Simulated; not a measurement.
Run report: Ga26Sb27, single-point calculation (part 1 of 2)

The run: single-point calculation of Ga26Sb27 (defect cell, 53 atoms in the cell). Method and program: DFT PBE, scalar-relativistic, plane waves, PAW, spin-polarised.

The structure derives from an entry of the Crystallography Open Database.

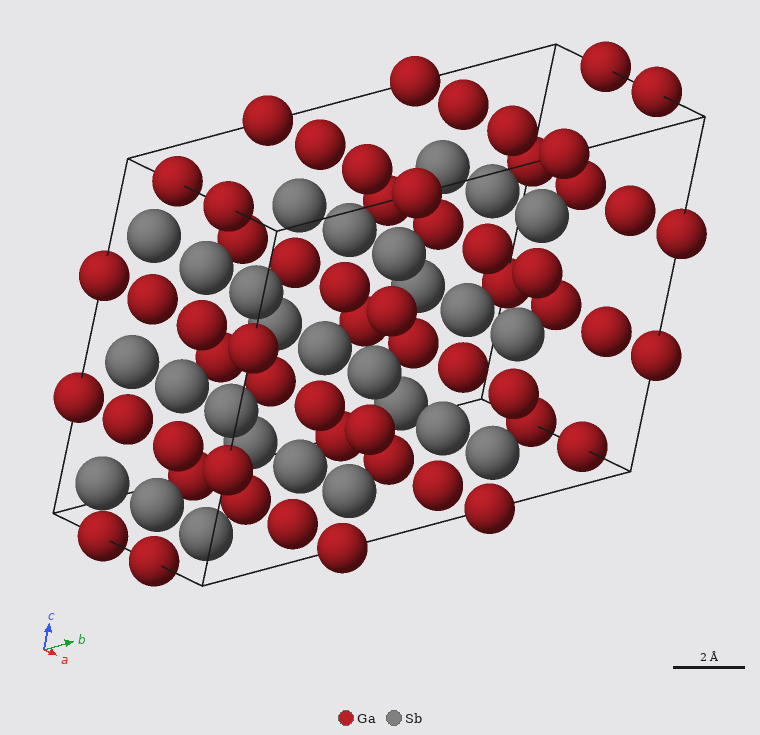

Fig. 1: The structure as given in the input (spheres-only view of the cell of the calculation, seen slightly off an axis). An atom can appear more than once, as a periodic image.

### Summary

| quantity | value |
| --- | --- |
| outcome | converged |
| electrons treated | 743 |
| free energy | −273431.3829 eV |
| Fermi energy | 7.736 eV |
| gap on the k-point mesh | none (metallic) |
| net moment of the cell | 2.16 μB |
| integrated absolute moment | 2.20 μB |
| largest force (length of the vector) | 0.063 eV/Å |
| hardware | 8 threads of Arm Neoverse V2, 24 GiB of memory available, shared host |
| wall time | 44 s (CPU time 5.3 min) |
| peak memory | 5.4 GiB |

### Notes

Notes on the run: no lower state was ruled out. The k-point mesh may be coarse for a cell of this size, so the results may not be converged.

### The input
```yaml
crystal:
  lattice:
    - [0.0, 9.177, 9.177]
    - [9.177, 0.0, 9.177]
    - [9.177, 9.177, 0.0]
  atoms:
    - { symbol: Ga, position: [0.0019121931, 0.0024592609, 0.3261487764], spin: 0.01 }
    - { symbol: Ga, position: [0.0023129518, 0.0017822188, 0.6695516148], spin: 0.01 }
    - { symbol: Ga, position: [0.0022069235, 0.3260395207, 0.0024755318], spin: 0.01 }
    - { symbol: Ga, position: [0.0006315378, 0.3332857883, 0.3332075108], spin: 0.01 }
    - { symbol: Ga, position: [0.0026935416, 0.3249750634, 0.6701966171], spin: 0.01 }
    - { symbol: Ga, position: [0.0018785867, 0.6699480469, 0.0023416701], spin: 0.01 }
    - { symbol: Ga, position: [0.0023711252, 0.6695549217, 0.3261641685], spin: 0.01 }
    - { symbol: Ga, position: [-0.0003817001, 0.6663373608, 0.6667804819], spin: 0.02 }
    - { symbol: Ga, position: [0.3255527374, 0.002599482, 0.0019022273], spin: 0.01 }
    - { symbol: Ga, position: [0.3333886066, 0.000491273, 0.332987799], spin: 0.01 }
    - { symbol: Ga, position: [0.3259894588, 0.0020693618, 0.6695572421], spin: 0.01 }
    - { symbol: Ga, position: [0.333455204, 0.3335040532, -3.16896e-05], spin: 0.01 }
    - { symbol: Ga, position: [0.3335767007, 0.3333828508, 0.3332142595], spin: 0.01 }
    - { symbol: Ga, position: [0.3329788327, 0.3328733815, 0.667067336], spin: 0.01 }
    - { symbol: Ga, position: [0.3254850188, 0.6700575188, 0.0024717256], spin: 0.01 }
    - { symbol: Ga, position: [0.3329688266, 0.6673412976, 0.3326463802], spin: 0.01 }
    - { symbol: Ga, position: [0.3327256268, 0.6673245544, 0.6670012035], spin: 0.01 }
    - { symbol: Ga, position: [0.6693852597, 0.0022194786, 0.0016036023], spin: 0.01 }
    - { symbol: Ga, position: [0.6699450053, 0.0020934391, 0.3257963708], spin: 0.01 }
    - { symbol: Ga, position: [0.6664845884, -0.0007247474, 0.6670656172], spin: 0.02 }
    - { symbol: Ga, position: [0.6699950033, 0.325595356, 0.0021227382], spin: 0.01 }
    - { symbol: Ga, position: [0.6676198598, 0.3325036331, 0.3327910177], spin: 0.01 }
    - { symbol: Ga, position: [0.6674903523, 0.332754824, 0.6670490512], spin: 0.01 }
    - { symbol: Ga, position: [0.6665800977, 0.6664871473, -0.0003893755], spin: 0.02 }
    - { symbol: Ga, position: [0.6673915165, 0.6672354622, 0.3326157564], spin: 0.01 }
    - { symbol: Ga, position: [0.6666072373, 0.666464973, 0.6669889784], spin: 0.02 }
    - { symbol: Sb, position: [0.0751452935, 0.0755237281, 0.0759186404], spin: 0.08 }
    - { symbol: Sb, position: [0.0831025278, 0.0829492575, 0.4169744256], spin: 0.04 }
    - { symbol: Sb, position: [0.0755277973, 0.0744912445, 0.7736133174], spin: 0.08 }
    - { symbol: Sb, position: [0.0831475435, 0.4172955625, 0.0828883438], spin: 0.04 }
    - { symbol: Sb, position: [0.0832702897, 0.4166181192, 0.4175804539], spin: 0.04 }
    - { symbol: Sb, position: [0.0827163318, 0.4154593307, 0.7509606061], spin: 0.02 }
    - { symbol: Sb, position: [0.0751810134, 0.7726695805, 0.0760624313], spin: 0.07 }
    - { symbol: Sb, position: [0.0826534173, 0.750741052, 0.4160654795], spin: 0.02 }
    - { symbol: Sb, position: [0.0824134267, 0.7502160493, 0.7508337932], spin: 0.02 }
    - { symbol: Sb, position: [0.416621544, 0.0831727999, 0.0826150541], spin: 0.04 }
    - { symbol: Sb, position: [0.4172361294, 0.083015936, 0.4169283104], spin: 0.04 }
    - { symbol: Sb, position: [0.4157213352, 0.0825819634, 0.7506270824], spin: 0.02 }
    - { symbol: Sb, position: [0.4171230439, 0.4172816091, 0.0828693472], spin: 0.04 }
    - { symbol: Sb, position: [0.4170171181, 0.4168256617, 0.4165828693], spin: 0.02 }
    - { symbol: Sb, position: [0.4169748257, 0.4167514995, 0.749640295], spin: 0.02 }
    - { symbol: Sb, position: [0.4157630717, 0.7510149497, 0.0823908712], spin: 0.02 }
    - { symbol: Sb, position: [0.4168520338, 0.7499883876, 0.416576704], spin: 0.02 }
    - { symbol: Sb, position: [0.4157961274, 0.7504879669, 0.751033331], spin: 0.02 }
    - { symbol: Sb, position: [0.7720625683, 0.0751714452, 0.0758513591], spin: 0.08 }
    - { symbol: Sb, position: [0.7504549158, 0.0821937825, 0.4164692133], spin: 0.02 }
    - { symbol: Sb, position: [0.7507009552, 0.0823944443, 0.7502460986], spin: 0.02 }
    - { symbol: Sb, position: [0.7506581448, 0.415813492, 0.0825155582], spin: 0.02 }
    - { symbol: Sb, position: [0.7501349005, 0.4166903474, 0.4165461227], spin: 0.02 }
    - { symbol: Sb, position: [0.7511215452, 0.4156319409, 0.7507842415], spin: 0.02 }
    - { symbol: Sb, position: [0.7503872027, 0.7505739355, 0.0823055885], spin: 0.02 }
    - { symbol: Sb, position: [0.7507303372, 0.7504882868, 0.4162972156], spin: 0.02 }
    - { symbol: Sb, position: [0.7499191363, 0.7495741924, 0.7500524709], spin: 0.01 }
magnetization:
  spin_polarized: true
basis:
  ecutwfc: 420
  fft_grid_basis: typed
kpoints:
  mp_grid: { grid: [1, 1, 1] }
hamiltonian:
  xc: pbe
  pseudopotentials: { kind: paw }
scf:
  occupations: { method: gaussian, width: 0.05 }
  n_extra_bands: 19
output:
  forces: true
  stress: false
  eigenvalues: true
  bader: false
  write_density: false
  volumetric_format: npy
  populations: true
  band_densities:
    - { e_range: [-0.25, 0.25] }
    - { e_range: [-1.2, 0.0] }
    - { e_range: [0.0, 1.2] }
    - { e_range: [-0.05, 0.09] }
    - { e_range: [-0.64, -0.51] }
    - { e_range: [0.43, 0.92] }
    - { e_range: [-1.13, -0.91] }
  dos:
    e_range: [-30, 8]
    de: 0.02
    method: { smearing: { sigma: 0.03, scheme: gaussian } }
    projected: { site_lists: { Ga: [Ga], Sb: [Sb] } }
checkpoint:
  read: start.run
  write: ck
  compress: false
  write_wavefunctions: false
  write_every: 100000
```

Run as:
```bash
dft run input.yaml --threads 8 --pin off --max-ram 16384MiB --backend cpu --events-out ev --progress --plain --runs-dir out
```

### Log
```
Warning: the band count 391 (scf.n_extra_bands) hosts the net moment |M| = 1.1800 μB (N_el = 743) but caps the reachable moment at 2·n_bands − N_el = 39.0000 μB, below the 447 bands that the automatic rule leaves for it — a moment growing past the seed, or the majority channel's smearing tail, pins there with fewer empty majority states than that count leaves; raise or omit scf.n_extra_bands unless the cap is intended
Warning: checkpoint.read: spin seed differs: saved 64b946f3fa62…, current f365ad11d541…; the loaded state replaces the seed-built initial guess (but the starting_ns of a DFT+U solve that opens without the state's occupation matrices), so the run may converge into the producing seed's basin, or, where the symmetry group that follows from this deck's starting moments and starting_ns does not hold the saved magnetisation, lose that magnetisation at its first build. Where atoms have moved since the state was saved, this difference can also decide whether moments are moved with them. A self-consistent run of this deck without the state starts from its starting moments and, under a DFT+U term, its starting_ns
scf.n_extra_bands = 19 over 372 filled bands (N_el = 743.0): the run solves 391 bands
Engine: dft, aarch64-unknown-linux-gnu
Pseudopotentials: kind: paw
Pseudopotential: Ga, paw, valence charge 13, recommended cutoff 420 eV (normal), Ga.paw
Pseudopotential: Sb, paw, valence charge 15, recommended cutoff 420 eV (normal), Sb.paw
Functional definition: PBE
  parameter kappa = 0.804
  parameter beta = 0.06672455060314922
  exchange = pbe_x(kappa = kappa, mu = beta*pi^2/3)
  correlation = pbe_c(beta = beta)
Crystal: 53 atoms, lattice volume = 1545.725 Å³
Basis set: ecut = 420 eV, 30395 PW (Γ), exchange–correlation on 180×180×180 points (8 copies of the dense FFT grid, shifted against one another)
Bands: 391, of which v1, the nominal top of the filled ones, is band 372 counted from 1 (371 counted from 0)
Symmetry: 1 space group operations
Space group: P1 (ITA 1), of the structure as read, at distance tolerance 1.2e-4 Å
Magnetic group: BNS 1.1 (UNI 1), of the structure as read, at distance tolerance 1.2e-4 Å
k-points: 1
Non-local potential: Ga, projectors of the file, l = 0: 2, l = 1: 2, l = 2: 3, l = 3: 1
Non-local potential: Sb, projectors of the file, l = 0: 2, l = 1: 2, l = 2: 2, l = 3: 2
PAW form: soft (Blöchl's): semilocal exchange-correlation on the pseudo side does not see the compensation charge
PAW one-centre angular grid: Ga, 590 points (default); XC on 64 Gauss nodes
PAW one-centre angular grid: Sb, 590 points (default); XC on 64 Gauss nodes
Initial density: read from a saved state, or passed on in memory by an earlier SCF of this step, an earlier step, the calling program or the single point that the run made first
Stability of the state it starts from, as read at its close in the collinear treatment: not read negative (Ritz values of 1 − χ₀K, real part plus size of imaginary part, from 0.29 to 0.35, by its mixing steps under no symmetry); its run was given moments
Starting moments: Σ|m| = 1.18 μB on 53 of 53 sites; this step starts from the density that it was given
Initial wavefunctions: pseudopotential atomic-orbital guess
Functional: x = pbe(κ = 0.804, μ = 0.2195149727645171), c = pbe(β = 0.06672455060314922)
iter 1 solved again at ethr=2.00e-7 eV; its pass at ethr=3.10e-3 eV (dr2=1.49e-3 eV) is discarded
```
